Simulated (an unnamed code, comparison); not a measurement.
System: GaGeTe (alpha, trigonal layered), space group R-3m (No. 166).

Structure:
```xyz
6
Lattice="2.0361 1.1755 12.0049 -2.0361 1.1755 12.0049 0.0000 -2.3511 12.0049" Properties=species:S:1:pos:R:3 pbc="T T T"
Ga    0.0000    0.0000    9.1691
Ga    0.0000    0.0000   26.8456
Ge    0.0000    0.0000   11.6053
Ge    0.0000    0.0000   24.4095
Te    0.0000    0.0000    4.0925
Te    0.0000    0.0000   31.9222
```

How it was computed, with the unnamed code: density functional and related methods for the ideal system with static nuclei, beside a published experiment.

```tsv
setting	value
measurement temperature	300 K
method	PBE+D3(BJ)
wave cutoff	420 eV
k mesh	12x12x12
```

The measurement: bulk crystal.

Where a cell is printed it is the start; the values come from the cell relaxed at the level named.

Predict the comparison of calculated and measured values of the phonon frequency. The cases: Eg no.1; A1g no.1; Eg no.2; A1g no.2; Eg no.3; A1g no.3.

The mean deviation, computed less measured, is −3.7 cm⁻¹ and the mean absolute deviation 3.7 cm⁻¹; every computed value is too low. The largest miss is that of A1g no.3: 287.2 computed against 296.0 cm⁻¹ measured. The values, computed (measured): Eg no.1 40.1 (41.0); A1g no.1 77.7 (78.0); Eg no.2 174.3 (177.0); A1g no.2 201.9 (205.0); Eg no.3 272.8 (279.0); A1g no.3 287.2 (296.0).

```tsv
value	computed phonon frequency (cm⁻¹)	measured
Eg no.1	40.1	41.0
A1g no.1	77.7	78.0
Eg no.2	174.3	177.0
A1g no.2	201.9	205.0
Eg no.3	272.8	279.0
A1g no.3	287.2	296.0
```

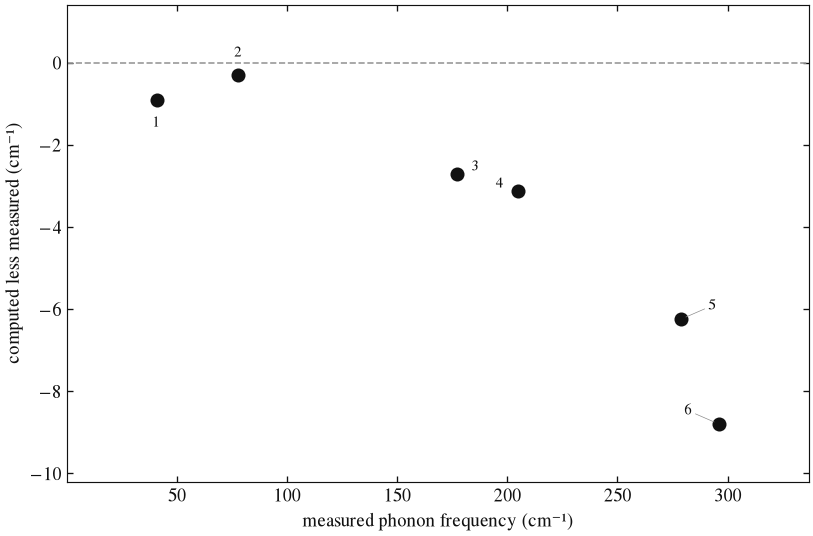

The deviations are plotted against the measured values. Points: 1 = Eg no.1; 2 = A1g no.1; 3 = Eg no.2; 4 = A1g no.2; 5 = Eg no.3; 6 = A1g no.3.

Notes kept with the whole set of runs made for this paper; some concern runs or levels that aren't shown here:
- The PBE+D3(BJ), cutoff lowered to 240 eV run 'relax cell and atoms' ended as timeout.
- The r2SCAN run 'phonons' ended as refused.
- Cells, moduli and phonons were computed without spin-orbit coupling.
- The levels marked 'coarse k mesh' or 'cutoff lowered' are unconverged on purpose, to show what the saving costs.
- The levels differ in their occupations: smearing of 0.1 eV for PBE+D3(BJ), coarse k mesh, LDA, PBE+D3(BJ), PBE, PBEsol; fixed occupations for r2SCAN.

Time and hardware: 12 of the runs behind this (unnamed code) took 9.8 s to 1.8 h of wall time each (median 3.4 min), on 1 to 4 threads of Arm Neoverse V1. For example: r2SCAN single point (6 atoms), 9.8 s on 4 threads; PBE+D3(BJ) single point (6 atoms), 15 s on one thread; r2SCAN cell relaxation (2 runs, 6 atoms), 3.9 to 4.1 min each on 4 threads; PBEsol cell relaxation (6 atoms), 5.2 min on 2 threads; PBE cell relaxation (6 atoms), 8.2 min on 2 threads; PBE+D3(BJ) phonon run, 1.8 h on 4 threads. Launch command of the longest: `dft run input.yaml --threads 4 --pin off --max-ram 10240MiB --backend cpu --events-out ev --progress --plain --runs-dir out`. This isn't a like-for-like benchmark. The hosts were shared, and the unnamed code was a development build.
